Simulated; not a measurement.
## Ta36CuN18: single-point calculation (part 2 of 2)

The same run, continued: Ta36CuN18 (defect cell, 55 atoms in the cell); DFT PBE, scalar-relativistic, plane waves, PAW, spin-polarised; cutoff 420 eV, 3×3×1 k-mesh, Gaussian smearing of 0.05 eV, collinear spins. The structure derives from a Materials Project entry.

Output, continued
```
  k-point 1 ↑: bands = ["-94.1487", "-51.5658", "-51.5245", "-51.5233", "-48.1980", "-48.1886", "-48.1753", "-48.1718", "-48.1693", "-48.1668", ... 99 levels left out ..., "-14.5807", "-14.5729", "-14.5659", "-14.5556", "-14.5472", "-14.5409", "-14.5345", "-14.5158", "-14.4957", "-14.4904", "-14.4852", "-14.4787", "-14.4612", "-14.4574", "-14.4494", "-14.4394", "-14.4369", "-14.4166", "-14.4055", "-14.4019", "-14.3936", "-14.3858", "-14.3730", "-14.3607", "-14.3438", "-14.3371", "-14.3295", "-14.3180", "-14.3111",
      "-14.3067", "-14.2881", "-14.2766", "-14.2719", "-14.2689", "-14.2622", "-14.2557", "-14.2436", "-14.2402", "-14.2330", "2.5391", "3.0077", "3.2501", "3.3515", "3.4199", "3.4216", "3.4343", "3.4665", "3.5094", "3.5178", "3.6210", "3.7004", "3.7116", "3.8068", "3.8409", "3.8805", "3.9294", "4.2525", "11.5602", "11.6516", "11.8255", "11.8724", "11.8818", "11.9419", "11.9691", "12.0573", "12.1515", "12.1969", "12.2859", "12.3692",
      "12.4055", "12.4142", "12.4238", "12.5435", "12.5933", "12.6210", "12.7903", "12.8886", "12.9468", "13.0124", "13.0373", "13.0884", "13.1043", "13.3082", "13.3428", "13.4066", "13.4316", "13.4689", "13.5319", "13.5617", "13.5802", "13.6474", "13.6913", "13.7076", "13.7360", "13.8930", "13.9273", "14.0037", "14.0625", "14.0721", "14.1148", "14.1435", "14.2413", "14.2882", "14.3527", "14.4044", "14.4496", "14.4936", "14.5351", "14.5662",
      "14.5815", "14.6208", "14.7123", "14.9718", "14.9840", "15.0764", "15.0874", "15.3646", "15.7242", "15.8518", "16.1541", "16.2760", "16.3055", "16.3832", "16.4018", "16.6050", "16.6546", "16.7440", "16.8230", "16.9779", "17.0005", "17.0852", "17.1400", "17.1823", "17.2042", "17.2212", "17.2375", "17.3102", "17.3248", "17.3802", "17.4079", "17.4421", "17.5286", "17.5923", "17.6120", "17.6845", "17.8272", "17.8418", "17.8867", "17.9487",
      "18.0102", "18.0835", "18.1169", "18.1661", "18.2140", "18.2172", "18.2377", "18.2503", "18.2967", "18.3636", "18.4605", "18.5552", "18.5742", "18.6221", "18.6671", "18.7047", "18.7482", "18.8819", "18.9273", "18.9844", "19.0473", "19.0755", "19.1389", "19.2494", "19.4887", "19.5795", "19.8004", "19.8892", "19.9731", "20.1057", "20.2432", "20.3295", "20.3573", "20.3987", "20.4351", "20.4918", "20.5735", "20.6244", "20.7122", "20.8144",
      "20.8962", "21.0436", "21.0955", "21.1146", "21.1782", "21.2232", "21.2572", "21.3117", "21.3537", "21.4522", "21.4762"]
  k-point 2 ↑: bands = ["-94.1487", "-51.5658", "-51.5245", "-51.5233", "-48.1980", "-48.1887", "-48.1749", "-48.1722", "-48.1687", "-48.1674", ... 99 levels left out ..., "-14.5808", "-14.5729", "-14.5658", "-14.5559", "-14.5471", "-14.5406", "-14.5343", "-14.5158", "-14.4958", "-14.4905", "-14.4855", "-14.4786", "-14.4610", "-14.4574", "-14.4497", "-14.4395", "-14.4366", "-14.4165", "-14.4056", "-14.4020", "-14.3937", "-14.3858", "-14.3730", "-14.3608", "-14.3440", "-14.3371", "-14.3291", "-14.3177", "-14.3108",
      "-14.3070", "-14.2884", "-14.2771", "-14.2718", "-14.2686", "-14.2620", "-14.2560", "-14.2437", "-14.2402", "-14.2330", "2.5391", "3.0076", "3.2503", "3.3515", "3.4198", "3.4216", "3.4343", "3.4663", "3.5095", "3.5178", "3.6211", "3.7003", "3.7115", "3.8070", "3.8408", "3.8801", "3.9296", "4.2526", "11.5602", "11.6518", "11.8254", "11.8723", "11.8819", "11.9416", "11.9692", "12.0574", "12.1513", "12.1971", "12.2856", "12.3693",
      "12.4056", "12.4140", "12.4238", "12.5434", "12.5932", "12.6210", "12.7904", "12.8884", "12.9470", "13.0127", "13.0373", "13.0887", "13.1049", "13.3078", "13.3428", "13.4070", "13.4315", "13.4690", "13.5319", "13.5617", "13.5796", "13.6473", "13.6909", "13.7075", "13.7360", "13.8932", "13.9271", "14.0044", "14.0628", "14.0722", "14.1148", "14.1431", "14.2413", "14.2883", "14.3522", "14.4045", "14.4496", "14.4931", "14.5349", "14.5659",
      "14.5819", "14.6214", "14.7127", "14.9717", "14.9839", "15.0767", "15.0873", "15.3642", "15.7241", "15.8523", "16.1539", "16.2758", "16.3053", "16.3820", "16.4031", "16.6051", "16.6539", "16.7436", "16.8237", "16.9775", "17.0006", "17.0856", "17.1396", "17.1821", "17.2039", "17.2210", "17.2381", "17.3112", "17.3245", "17.3803", "17.4080", "17.4421", "17.5287", "17.5924", "17.6114", "17.6844", "17.8272", "17.8431", "17.8866", "17.9492",
      "18.0095", "18.0837", "18.1171", "18.1664", "18.2134", "18.2170", "18.2382", "18.2502", "18.2961", "18.3640", "18.4620", "18.5554", "18.5737", "18.6214", "18.6662", "18.7050", "18.7484", "18.8813", "18.9265", "18.9831", "19.0474", "19.0746", "19.1382", "19.2491", "19.4908", "19.5806", "19.8007", "19.8885", "19.9730", "20.1059", "20.2421", "20.3298", "20.3574", "20.3988", "20.4350", "20.4918", "20.5737", "20.6238", "20.7116", "20.8152",
      "20.8964", "21.0439", "21.0960", "21.1138", "21.1783", "21.2231", "21.2574", "21.3121", "21.3537", "21.4515", "21.4769"]
  k-point 4 ↓: bands = ["-94.1487", "-51.5658", "-51.5245", "-51.5233", "-48.1980", "-48.1887", "-48.1746", "-48.1723", "-48.1687", "-48.1676", ... 99 levels left out ..., "-14.5807", "-14.5728", "-14.5658", "-14.5558", "-14.5472", "-14.5407", "-14.5343", "-14.5158", "-14.4958", "-14.4905", "-14.4855", "-14.4786", "-14.4610", "-14.4575", "-14.4498", "-14.4395", "-14.4364", "-14.4165", "-14.4057", "-14.4020", "-14.3934", "-14.3858", "-14.3731", "-14.3607", "-14.3442", "-14.3372", "-14.3291", "-14.3177", "-14.3108",
      "-14.3071", "-14.2884", "-14.2771", "-14.2717", "-14.2686", "-14.2620", "-14.2559", "-14.2437", "-14.2402", "-14.2330", "2.5391", "3.0077", "3.2502", "3.3514", "3.4201", "3.4215", "3.4342", "3.4667", "3.5091", "3.5175", "3.6214", "3.7000", "3.7114", "3.8075", "3.8409", "3.8802", "3.9294", "4.2525", "11.5600", "11.6520", "11.8255", "11.8722", "11.8820", "11.9414", "11.9693", "12.0574", "12.1513", "12.1973", "12.2858", "12.3695",
      "12.4059", "12.4135", "12.4239", "12.5436", "12.5926", "12.6210", "12.7904", "12.8885", "12.9473", "13.0132", "13.0371", "13.0885", "13.1049", "13.3077", "13.3427", "13.4069", "13.4312", "13.4692", "13.5315", "13.5611", "13.5799", "13.6471", "13.6911", "13.7079", "13.7358", "13.8929", "13.9273", "14.0043", "14.0628", "14.0720", "14.1146", "14.1432", "14.2415", "14.2884", "14.3524", "14.4044", "14.4497", "14.4932", "14.5352", "14.5658",
      "14.5819", "14.6213", "14.7127", "14.9721", "14.9834", "15.0768", "15.0873", "15.3643", "15.7241", "15.8522", "16.1544", "16.2757", "16.3053", "16.3820", "16.4028", "16.6051", "16.6539", "16.7436", "16.8234", "16.9774", "17.0009", "17.0853", "17.1396", "17.1822", "17.2037", "17.2213", "17.2384", "17.3113", "17.3244", "17.3803", "17.4080", "17.4420", "17.5284", "17.5928", "17.6113", "17.6844", "17.8274", "17.8429", "17.8864", "17.9491",
      "18.0093", "18.0836", "18.1171", "18.1666", "18.2134", "18.2168", "18.2388", "18.2507", "18.2966", "18.3640", "18.4622", "18.5557", "18.5735", "18.6214", "18.6663", "18.7044", "18.7481", "18.8810", "18.9261", "18.9833", "19.0475", "19.0749", "19.1377", "19.2491", "19.4916", "19.5805", "19.7999", "19.8880", "19.9726", "20.1060", "20.2417", "20.3293", "20.3568", "20.3997", "20.4349", "20.4921", "20.5742", "20.6245", "20.7116", "20.8154",
      "20.8968", "21.0438", "21.0954", "21.1133", "21.1789", "21.2230", "21.2582", "21.3130", "21.3535", "21.4511", "21.4760"]
--- Löwdin populations: 55 sites ---
  site symbol       q [e]    m [muB]
     0     Ta     12.6647     0.0000
     1     Ta     12.5686     0.0000
     2     Ta     12.5882    -0.0000
     3     Ta     12.5766    -0.0000
     4     Ta     12.5687     0.0000
     5     Ta     12.5824     0.0000
     6     Ta     12.5883    -0.0000
     7     Ta     12.5766    -0.0000
     8     Ta     12.5679    -0.0000
     9     Ta     12.5822     0.0000
    10     Ta     12.6638     0.0000
    11     Ta     12.5685    -0.0000
    12     Ta     12.6644     0.0000
    13     Ta     12.5686    -0.0000
    14     Ta     12.5881    -0.0000
    15     Ta     12.5767     0.0000
    16     Ta     12.5684    -0.0000
    17     Ta     12.5824    -0.0000
    18     Ta     12.5822     0.0000
    19     Ta     12.5682     0.0000
    20     Ta     12.5767    -0.0000
    21     Ta     12.5882    -0.0000
    22     Ta     12.5684    -0.0000
    23     Ta     12.6641     0.0000
    24     Ta     12.5826     0.0000
    25     Ta     12.5684     0.0000
    26     Ta     12.5767    -0.0000
    27     Ta     12.5883    -0.0000
    28     Ta     12.5685     0.0000
    29     Ta     12.6639     0.0000
    30     Ta     12.5685    -0.0000
    31     Ta     12.6647     0.0000
    32     Ta     12.5824     0.0000
    33     Ta     12.5685    -0.0000
    34     Ta     12.5765     0.0000
    35     Ta     12.5881    -0.0000
    36      N      5.6430    -0.0000
    37      N      5.6431    -0.0000
    38      N      5.6433    -0.0000
    39      N      5.6431    -0.0000
    40      N      5.6430    -0.0000
    41      N      5.6431    -0.0000
    42      N      5.6603    -0.0000
    43      N      5.6602    -0.0000
    44      N      5.6415     0.0000
    45      N      5.6478    -0.0000
    46      N      5.6478     0.0000
    47      N      5.6416     0.0000
    48      N      5.5956     0.0000
    49      N      5.5995    -0.0000
    50      N      5.5956     0.0000
    51      N      5.5996    -0.0000
    52      N      5.5956     0.0000
    53      N      5.5996    -0.0000
    54     Cu     18.4605     0.0000
  spilling = 0.006770 (of n_electrons = 577.000000)
--- Band densities, each state counted as filled ---
  window                                       electrons  max residual (eV)  cut levels
  e_range: [-0.25, 0.25]             5.777778 + 5.777778             5.5e-6           0
  e_range: [-1.2, 0]               11.777778 + 11.777778             6.0e-6           0
  e_range: [0, 1.2]                17.222222 + 17.222222             6.7e-6           0
```

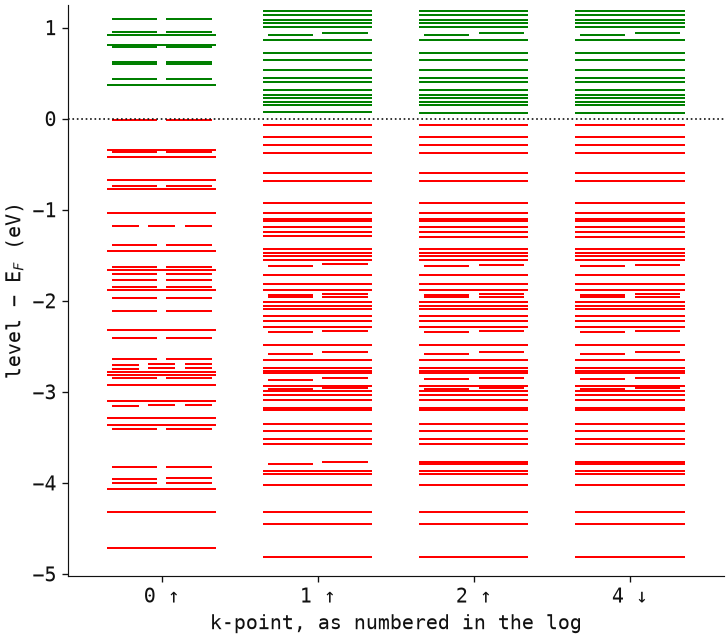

Kohn–Sham levels near the Fermi level (dotted) at the few k-points that the log prints; levels within 0.02 eV of each other stand side by side. The system is metallic on the full mesh.

The run was set up as follows.

The input
```yaml
crystal:
  lattice:
    - [7.944858, 4.586966, 0.0]
    - [-7.944858, 4.586966, 0.0]
    - [0.0, 0.0, 9.878365]
  atoms:
    - { symbol: Ta, position: [0.1270880252, 0.5541126302, 0.3621730441] }
    - { symbol: Ta, position: [0.1121978819, 0.5550931667, 0.8780993] }
    - { symbol: Ta, position: [0.4436660494, 0.2215877468, 0.3764280134] }
    - { symbol: Ta, position: [0.4460674637, 0.2230083074, 0.8757465892] }
    - { symbol: Ta, position: [0.7780520772, 0.8891915765, 0.3776953961] }
    - { symbol: Ta, position: [0.7780729594, 0.8911911039, 0.8789094374] }
    - { symbol: Ta, position: [0.1109569649, 0.2225965391, 0.3764500444] }
    - { symbol: Ta, position: [0.1099616052, 0.2200204638, 0.8757186323] }
    - { symbol: Ta, position: [0.4441222213, 0.8882232849, 0.3777825566] }
    - { symbol: Ta, position: [0.4462097664, 0.8880978944, 0.8789255132] }
    - { symbol: Ta, position: [0.7603029285, 0.5393806153, 0.3623297535] }
    - { symbol: Ta, position: [0.7758117948, 0.5539204985, 0.8781023419] }
    - { symbol: Ta, position: [0.1117947381, 0.9059016169, 0.3622065978] }
    - { symbol: Ta, position: [0.1109493841, 0.8901493923, 0.8781408867] }
    - { symbol: Ta, position: [0.4446910109, 0.5552941881, 0.3763751727] }
    - { symbol: Ta, position: [0.443022264, 0.5561210984, 0.8757258098] }
    - { symbol: Ta, position: [0.7770243946, 0.2221030262, 0.3777390038] }
    - { symbol: Ta, position: [0.7749222972, 0.2200524717, 0.8789009289] }
    - { symbol: Ta, position: [0.2213880557, 0.11291278, 0.1210260906] }
    - { symbol: Ta, position: [0.2214193791, 0.1107291817, 0.6221828623] }
    - { symbol: Ta, position: [0.5533653041, 0.7767115567, 0.1242110087] }
    - { symbol: Ta, position: [0.5558324162, 0.7775844486, 0.6234980946] }
    - { symbol: Ta, position: [0.8873132539, 0.442630459, 0.1217995327] }
    - { symbol: Ta, position: [0.8724740715, 0.4269815909, 0.6377798507] }
    - { symbol: Ta, position: [0.2245651701, 0.4448541534, 0.1210052974] }
    - { symbol: Ta, position: [0.2224214435, 0.4447379844, 0.6221917325] }
    - { symbol: Ta, position: [0.5564006227, 0.1128497, 0.1242124292] }
    - { symbol: Ta, position: [0.5548380917, 0.1103526185, 0.6235278263] }
    - { symbol: Ta, position: [0.8883574607, 0.7789157918, 0.1218190946] }
    - { symbol: Ta, position: [0.8873686905, 0.7934955636, 0.6375301944] }
    - { symbol: Ta, position: [0.2235496649, 0.7777728586, 0.1218114971] }
    - { symbol: Ta, position: [0.2393027107, 0.7786100164, 0.6378138073] }
    - { symbol: Ta, position: [0.5533141348, 0.4416323699, 0.1210205134] }
    - { symbol: Ta, position: [0.5552502024, 0.4436739082, 0.6222210395] }
    - { symbol: Ta, position: [0.8894785697, 0.1098001329, 0.1242049561] }
    - { symbol: Ta, position: [0.8885522877, 0.1113277462, 0.6235179208] }
    - { symbol: "N", position: [-0.0009071264, 0.3301680378, 0.2466247993] }
    - { symbol: "N", position: [0.0003916916, 0.3308437064, 0.7532847507] }
    - { symbol: "N", position: [0.3359084481, 0.0020193157, 0.2467074481] }
    - { symbol: "N", position: [0.3352782595, 0.0026159307, 0.7532820136] }
    - { symbol: "N", position: [0.6641509167, 0.6670966849, 0.246629801] }
    - { symbol: "N", position: [0.6634689124, 0.6657934905, 0.753289183] }
    - { symbol: "N", position: [-0.0003227436, 0.6664231218, 0.2425600257] }
    - { symbol: "N", position: [-0.0003658209, 0.6663450337, 0.7573829028] }
    - { symbol: "N", position: [0.3330875339, 0.3331182961, 0.2483063462] }
    - { symbol: "N", position: [0.3330256823, 0.3329986921, 0.7484979204] }
    - { symbol: "N", position: [0.6663431529, -0.0002215199, 0.2514615992] }
    - { symbol: "N", position: [0.6664037579, -0.0002319915, 0.7516165847] }
    - { symbol: "N", position: [-0.0002637395, 0.0002998745, -1.5754e-05] }
    - { symbol: "N", position: [-0.0002686992, 0.0015144231, 0.4999912408] }
    - { symbol: "N", position: [0.3336213748, 0.6664919729, -6.40922e-05] }
    - { symbol: "N", position: [0.3348622133, 0.6664751102, 0.4999159158] }
    - { symbol: "N", position: [0.6659021537, 0.332634642, -1.8479e-05] }
    - { symbol: "N", position: [0.6646765734, 0.3313932867, 0.5000069577] }
    - { symbol: Cu, position: [5.99645e-05, 0.6664120913, 0.4999459871] }
magnetization:
  spin_polarized: true
basis:
  ecutwfc: 420
  fft_grid_basis: typed
kpoints:
  mp_grid: { grid: [3, 3, 1] }
hamiltonian:
  xc: pbe
  pseudopotentials: { kind: paw }
scf:
  occupations: { method: gaussian, width: 0.05 }
  n_extra_bands: 20
output:
  forces: true
  stress: false
  eigenvalues: true
  bader: false
  write_density: false
  volumetric_format: npy
  populations: true
  band_densities:
    - { e_range: [-0.25, 0.25] }
    - { e_range: [-1.2, 0.0] }
    - { e_range: [0.0, 1.2] }
  dos:
    e_range: [-30, 8]
    de: 0.02
    method: { smearing: { sigma: 0.03, scheme: gaussian } }
    projected: { site_lists: { Cu: [Cu], "N": ["N"], Ta: [Ta] } }
checkpoint:
  read: start.run
  write: ck
  compress: false
  write_wavefunctions: false
  write_every: 100000
```

Launched with:
```bash
dft run input.yaml --threads 8 --pin off --max-ram 16384MiB --backend cpu --events-out ev --progress --plain --runs-dir out
```

Summary

| quantity | value |
| --- | --- |
| outcome | converged |
| electrons treated | 577 |
| free energy | −371142.5523 eV |
| Fermi energy | 20.176 eV |
| gap on the k-point mesh | none (metallic) |
| net moment of the cell | 0.00 μB |
| integrated absolute moment | 0.00 μB |
| largest force (length of the vector) | 0.042 eV/Å |
| hardware | 8 threads of Arm Neoverse N1, 98 GiB of memory available, shared host |
| wall time | 21 min (CPU time 2.7 h) |
| peak memory | 9.5 GiB |

Notes

The program warns: no lower state was ruled out. Spin–orbit coupling is left out, which matters for Ta. The k-point mesh may be coarse for a cell of this size, so the results may not be converged.
